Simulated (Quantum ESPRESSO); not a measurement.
System: rutile-type SiO2, space group P4_2/mnm (No. 136), 6 atoms in the cell. The cell is scaled at fixed shape and fractional positions. At 8.04 Å³/atom, a = 4.233 Å, c = 2.693 Å (tetragonal axes). Level of theory: PBEsol, GBRV 1.5 PBEsol, no spin polarisation, no spin-orbit coupling, 6×6×10 k mesh, 612 eV cutoff, Fermi-Dirac smearing of 0.05 eV; code Quantum ESPRESSO 7.5.

At −0.3 GPa the lowest conduction levels at the points plotted lie 5.38 eV (Γ), 7.00 eV (A), 7.18 eV (M) and 7.51 eV (X) above the valence top at Γ.

Q: How does each level move from −11.9 GPa to 6.5 GPa?

A: Γ rises by 1.05 eV, A rises by 0.74 eV, M rises by 0.72 eV and X rises by 0.80 eV. Straight lines through the points have slopes of +57 at Γ, +40 at A, +39 at M and +43 at X (meV per GPa). The lowest is the one at Γ, over the whole range, so among these points the gap stays direct.

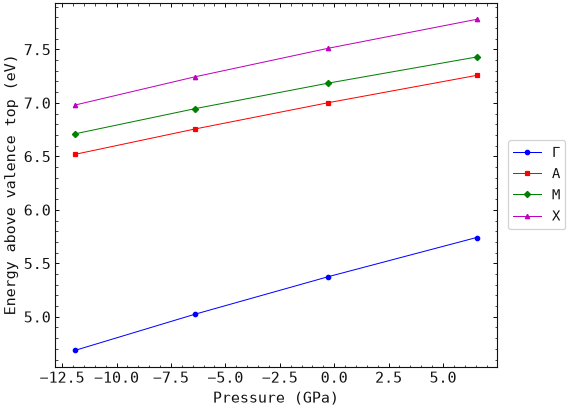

Lowest conduction level at each named k point, counted from the valence-band top at Γ.

| pressure | Γ (eV) | A (eV) | M (eV) | X (eV) | volume (Å³/atom) |
| --- | --- | --- | --- | --- | --- |
| −11.9 GPa | 4.69 | 6.52 | 6.71 | 6.98 | 8.21 |
| −6.4 GPa | 5.02 | 6.76 | 6.95 | 7.24 | 8.04 |
| −0.3 GPa | 5.38 | 7.00 | 7.18 | 7.51 | 7.88 |
| 6.5 GPa | 5.74 | 7.26 | 7.43 | 7.78 | 7.72 |

LDA, GGA and most meta-GGA functionals understate gaps. The usual form of SiO2 is α-quartz.

Run times: 4 timed runs behind this (PBEsol single point; inputs of 6 atoms) took 11 to 12 s of wall time each, on 2 MPI ranks of AMD EPYC 9R45 (Zen 5). Launch command: `OMP_NUM_THREADS=1 mpirun -n 2 pw.x -nk 2 -in pw.in > pw.out`. The hosts were shared with other jobs, which can slow a run.
